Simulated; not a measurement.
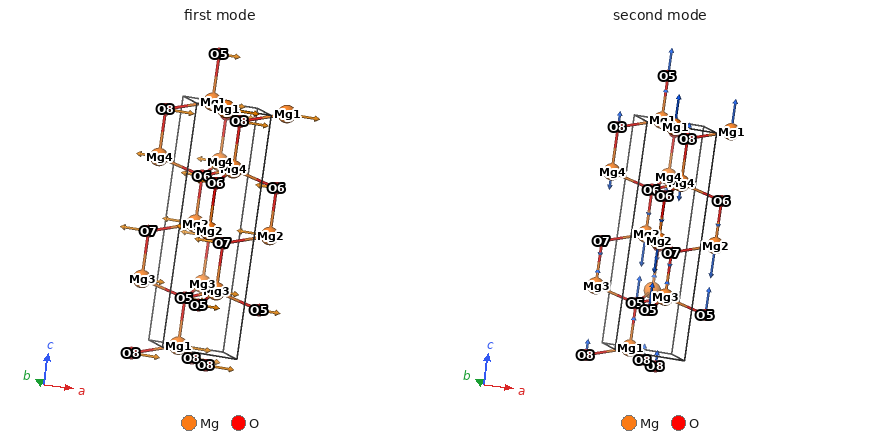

The system is MgO (P6_3mc, No. 186; 8 atoms in the cell); the picture shows the reference structure; its two panels give the patterns of the first and the second mode as arrows. 
- The energy is mapped over two normal modes frozen in (zone-centre modes of the 8-atom cell of this scan, which folds in the wave vector (0, 0, 1/2) of the primitive cell).
- First axis: amplitude of mode 4 (133 cm⁻¹), largest displacement. Second axis: amplitude of mode 10 (253 cm⁻¹), largest displacement.
- Nothing is relaxed (the cell and all other modes fixed).
- The scan uses a 7 × 7 grid; 16 points were computed and 33 follow by symmetry.
- Points are written as (first, second).
- Energies are in eV per cell, from the lowest grid point.
- Level of theory: DFT PBE, scalar-relativistic, plane waves, PAW. Settings: cutoff 520 eV, k-mesh 9×9×4 in the order of the run's cell vectors, gaussian smearing 0.05 eV, no spin polarisation.

Its coordinates:

```yaml
crystal:
  lattice:
    - [3.31529, 0.00000, 0.00000]
    - [-1.65764, 2.87112, 0.00000]
    - [0.00000, 0.00000, 10.24310]
  atoms:
    - { symbol: Mg, position: [0.33333, 0.66667, 0.00316] }
    - { symbol: Mg, position: [0.33333, 0.66667, 0.50316] }
    - { symbol: Mg, position: [0.66667, 0.33333, 0.25316] }
    - { symbol: Mg, position: [0.66667, 0.33333, 0.75316] }
    - { symbol: O, position: [0.33333, 0.66667, 0.19914] }
    - { symbol: O, position: [0.33333, 0.66667, 0.69914] }
    - { symbol: O, position: [0.66667, 0.33333, 0.44914] }
    - { symbol: O, position: [0.66667, 0.33333, 0.94914] }
```

Range: amplitude of mode 4 (133 cm⁻¹), largest displacement from −0.418 to 0.418 Å; amplitude of mode 10 (253 cm⁻¹), largest displacement from −0.170 to 0.170 Å.

Question: What landscape does the calculation give?

Answer: The lowest grid point is at (0.000 Å, 0.000 Å). It is the only kind of minimum in the scanned range. The highest grid point, (−0.418 Å, −0.170 Å), lies 0.88 eV above the lowest. The gap on the k-mesh is 3.4 eV at the lowest point and runs from 2.9 to 3.4 eV over the map.

```
second ↓, first →  −0.418  −0.279  −0.139  0.000  0.139  0.279  0.418
            0.170    0.88    0.56    0.37   0.30   0.37   0.56   0.88
            0.113    0.71    0.40    0.20   0.13   0.20   0.40   0.71
            0.057    0.61    0.30    0.10   0.03   0.10   0.30   0.61
            0.000    0.58    0.26    0.07   0.00   0.07   0.26   0.58
           −0.057    0.61    0.30    0.10   0.03   0.10   0.30   0.61
           −0.113    0.71    0.40    0.20   0.13   0.20   0.40   0.71
           −0.170    0.88    0.56    0.37   0.30   0.37   0.56   0.88
```

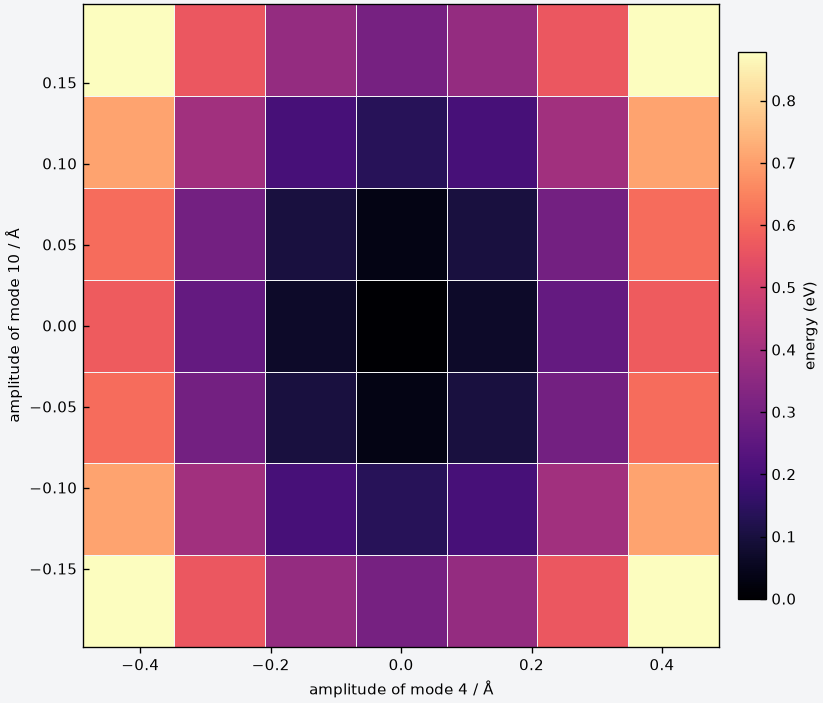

The picture shows one coloured cell a grid point.

Each point was launched as `dft run input.yaml --threads 2 --pin off --max-ram 4096MiB --backend cpu --events-out ev --progress --plain --runs-dir out`. The whole map (16 points run) took 14 min on 2 threads of Arm Neoverse N1, on a shared host.

PAW datasets: the set soft_1.
